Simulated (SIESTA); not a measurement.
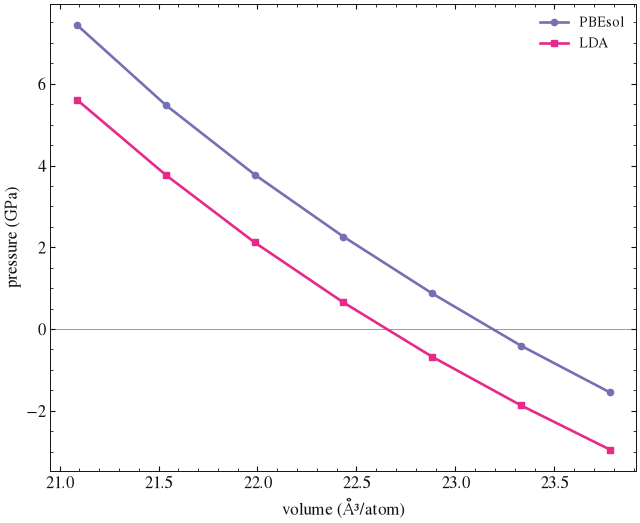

How it was computed, with SIESTA 5.4.2: DFT in numerical atomic orbitals with pseudopotentials, no spin polarisation; energies at scaled volumes of the given cell, shape and fractions fixed, counted from the fit's minimum, third-order Birch-Murnaghan fit. All runs: no spin polarisation.

- k mesh: 8×8×6
- occupations: Fermi–Dirac
- smearing width: 0.05 eV
- potentials: PseudoDojo 0.4 standard, converted to PSML, two zetas on semicore shells

Pressure against volume, with one curve for each functional, for As (space group Cmce).

The fitted equilibrium volumes, smallest first, are LDA 22.646, PBEsol 23.179 Å³/atom. The fitted bulk moduli, smallest first, are PBEsol 64, LDA 67 GPa. For PBEsol, the pressure falls from 7.44 GPa at volume 21.09 Å³/atom to −1.55 GPa at 23.78 Å³/atom, and changes sign near 23.19 Å³/atom. For LDA, the pressure falls from 5.61 GPa at volume 21.09 Å³/atom to −2.95 GPa at 23.78 Å³/atom, and changes sign near 22.65 Å³/atom.

Note: mulliken charges mean little with such far-reaching orbitals; the atomic fractions, and in a volume scan the shape, are frozen while scaling, which makes layered, chain and framework solids too stiff.

Wall time of the runs with 4 atoms in the input: PBEsol single point (7 runs), 1.7 to 1.9 min each; LDA single point (7 runs), 3.7 to 4.6 min each; PBEsol equation of state, 13 min; LDA equation of state, 29 min. They ran on one thread of Arm Neoverse V1 or Intel Xeon at 2.5 GHz (Skylake/Cascade Lake). Each time covers all that its run computed. The hosts were shared with other jobs, which can slow a run.
